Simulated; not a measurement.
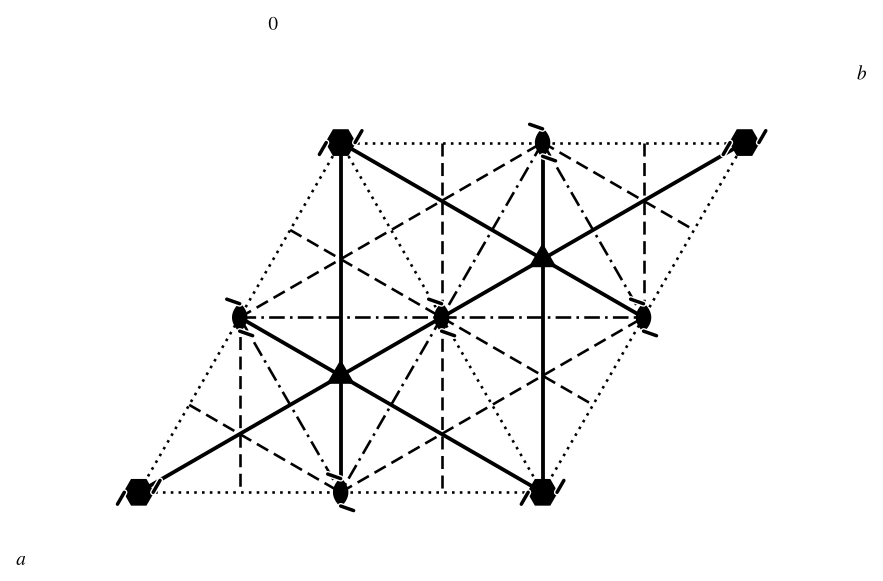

Symmetry elements of a space group, projected down c, computed from the operations of a computed or model structure of composition AlAs.

Symbols follow the International Tables: origin at the upper left, the third axis towards the viewer; heavy, dashed, dotted, dash-dotted and dash-dot-dot lines are mirror, in-plane glide, out-of-plane glide, diagonal (n; with arrows d) and double (e) glide planes seen edge on; arrows at the rim are 2 (full head) and 2₁ (half head) axes in the plane; the corner sign is a plane parallel to the page; fractions are heights. Handed screw axes carry their printed symbol instead of tails.

Q: Which space group is it?

A: P6₃mc, No. 186; primitive hexagonal, point group 6mm, 12 general positions a cell.

Q: List the elements shown.

A: 6₃ axes along c at (0, 0); 3 axes along c at (1/3, 2/3), (2/3, 1/3); 2₁ axes along c at (0, 1/2), (1/2, 0), (1/2, 1/2); mirror planes holding c and [1 2 0] or [2 1 0] or [−1 1 0]; in-plane glide planes holding c and [1 2 0] or [2 1 0] or [−1 1 0]; c glide planes normal to a*, at x = 0; n glide planes normal to a*, at x = 1/2; c glide planes normal to b*, at y = 0; n glide planes normal to b*, at y = 1/2; c glide planes holding c and [1 1 0]; diagonal glide planes holding c and [1 1 0]. Heights repeat every half period; positions are (a, b) fractions, modulo 1.

Q: Write the general positions (in any order).

A: x, y, z
x−y, x, z+1/2
−y, x−y, z
−x, −y, z+1/2
−x+y, −x, z
y, −x+y, z+1/2
y, x, z+1/2
x, x−y, z
x−y, −y, z+1/2
−y, −x, z
−x, −x+y, z+1/2
−x+y, y, z

The PBEsol relaxation behind this (4 atoms in its input) took 2.9 s of wall time on 2 threads of AMD EPYC 7R13 (Zen 3), with a peak memory of 0.49 GiB. The command was `dft run input.yaml --threads 2 --pin off --max-ram 29491MiB --backend cpu --events-out ev --progress --plain --runs-dir out`. The host was shared, so the time is rough. The program was a development build.
